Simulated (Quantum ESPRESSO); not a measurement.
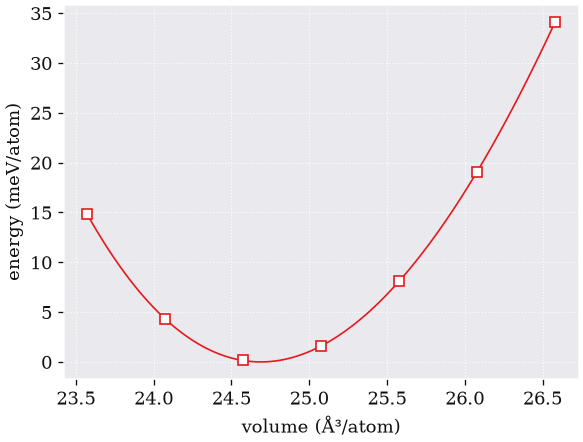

The picture above shows the energy against volume.

Computed with Quantum ESPRESSO 7.5: plane-wave DFT, no spin polarisation; energies at scaled volumes of the given cell, shape and fractions fixed, counted from the fit's minimum, third-order Birch-Murnaghan fit. Level: PBE with D3(BJ).

> For which of these solids was it computed?
A. MgO, Fm-3m (No. 225)
B. AgBr, Fm-3m (No. 225)
C. LaS, Fm-3m (No. 225)

C, LaS: energy from 0.15 meV/atom to 34.10 meV/atom, V0 24.69 Å³/atom, B0 86.4 GPa. The others give: AgBr, energy from 0.02 meV/atom to 15.06 meV/atom, V0 23.69 Å³/atom, B0 46.3 GPa; MgO, energy from 0.12 meV/atom to 28.64 meV/atom, V0 9.358 Å³/atom, B0 158 GPa.

Timing: 3 timed runs behind this (PBE+D3(BJ) equation of state; inputs of 2 atoms) needed 2.1 to 11 min of wall time each, on one thread of Arm Neoverse V1 or Arm Neoverse V2. The hosts were shared with other jobs, which can slow a run.
